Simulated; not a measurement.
System: Cu.

Computed with an electronic-structure code: structures of one element relaxed from several starts, energies per atom over the lowest found; plane waves with PAW datasets, scalar-relativistic, 0 K, zero pressure, differences under 4 meV/atom not resolved, mostly without spin and no moment found where it was tried; k meshes differ from cell to cell, which blurs steps of a few meV. Level: PBE.

- wave cutoff: 420 eV

The lowest cell of each common structure type is shown, the nine lowest types at most, among those that were run; symmetric cells are held by their symmetry and may be saddle points.

Predict the energies of relaxed structures above the lowest found. The cases: dhcp; beta-tin; bcc; 9R (Sm type); omega; simple hexagonal; fcc; A15; hcp.

The lowest is fcc; among the types shown, next come dhcp, 9R (Sm type) and hcp, from 5.5 meV/atom up. In rising order: fcc (0.0); dhcp (5.5), 9R (Sm type) (6.8) and hcp (9.1), within 4 of each other; bcc (38.5); omega (78.5); A15 (103.1); simple hexagonal (265.8); beta-tin (327.3), in meV/atom.

```tsv
structure	energy above the lowest (meV/atom)	volume per atom (Å³)
dhcp	5.5	11.96
beta-tin	327.3	13.18
bcc	38.5	12.00
9R (Sm type)	6.8	11.96
omega	78.5	12.18
simple hexagonal	265.8	13.01
fcc	0.0	11.96
A15	103.1	12.28
hcp	9.1	11.97
```

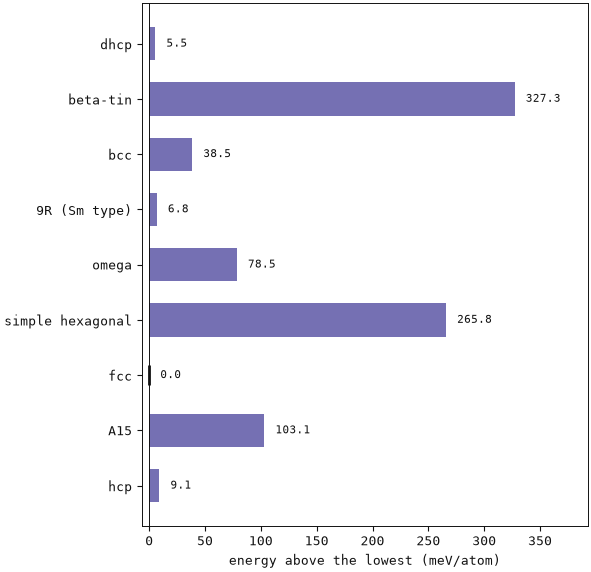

Caveats: the lowest cell of this level need not be the phase observed; 7 cells of other types, from 4 meV/atom up, lie in this range and aren't shown.

Time and hardware: 23 timed runs behind this (PBE cell relaxation) took 4.4 s to 12 min of wall time each (median 99 s), on 1 to 4 threads of AMD EPYC 9R45 (Zen 5), where recorded. Some hosts were shared, so the times are rough. The program was a development build.
